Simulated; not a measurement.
System: Al2O3, space group P-3m1 (No. 164), 5 atoms in the cell.

```cif
data_structure
_symmetry_space_group_name_H-M 'P 1'
_symmetry_Int_Tables_number 1
_cell_length_a 3.0175
_cell_length_b 3.0175
_cell_length_c 7.5746
_cell_angle_alpha 90.000
_cell_angle_beta 90.000
_cell_angle_gamma 120.000
_cell_volume 59.73
loop_
_atom_site_label
_atom_site_type_symbol
_atom_site_fract_x
_atom_site_fract_y
_atom_site_fract_z
_atom_site_occupancy
Al1 Al 0.00000 0.00000 0.72205 1
Al2 Al 0.00000 0.00000 0.27795 1
O1 O 0.00000 0.00000 0.50000 1
O2 O 0.66667 0.33333 0.80055 1
O3 O 0.33333 0.66667 0.19945 1
```

Computed with an electronic-structure code: r2SCAN, built-in PAW, no spin polarisation, no spin-orbit coupling, 7×7×3 k mesh, 500 eV cutoff, Fermi-Dirac smearing of 0.05 eV.

What will the band structure look like? The path is Γ–M–K–Γ–A–L–H–A|L–M|K–H.

The bands leave a gap. The gap along this path is 2.96 eV and direct: both edges lie at Γ. Two bands meet at the valence-band top at Γ: it is doubly degenerate (spin aside). The direct gaps are 3.88 eV at A, 5.82 eV at M and 6.31 eV at L.

The PAW data sets were made with another functional. LDA, GGA and most meta-GGA functionals understate gaps. The cell is at −6 GPa in this functional. The usual form of Al2O3 is corundum.

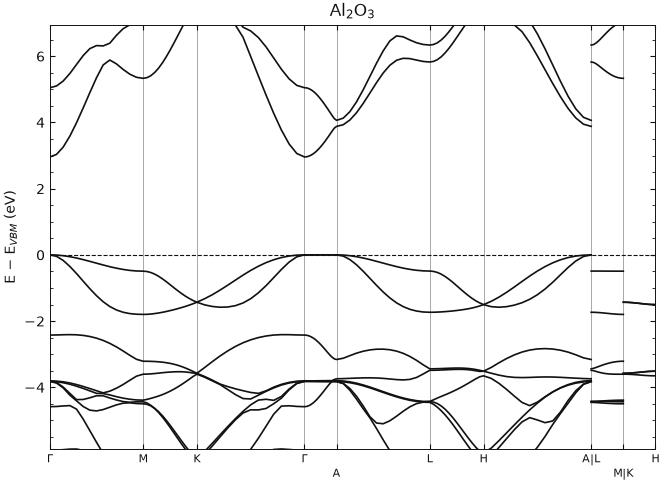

Band structure. Energies are counted from the top of the valence band.

Timing: the r2SCAN band structure behind this (5 atoms in its input) needed 2.5 s on 2 threads of Intel Xeon 6975P-C (Granite Rapids), with a peak memory of 0.51 GiB. The command was `dft run input.yaml --threads 2 --pin off --max-ram 5632MiB --backend cpu --events-out ev --progress --plain --runs-dir out`. The host was shared with other jobs. The program was a development build.
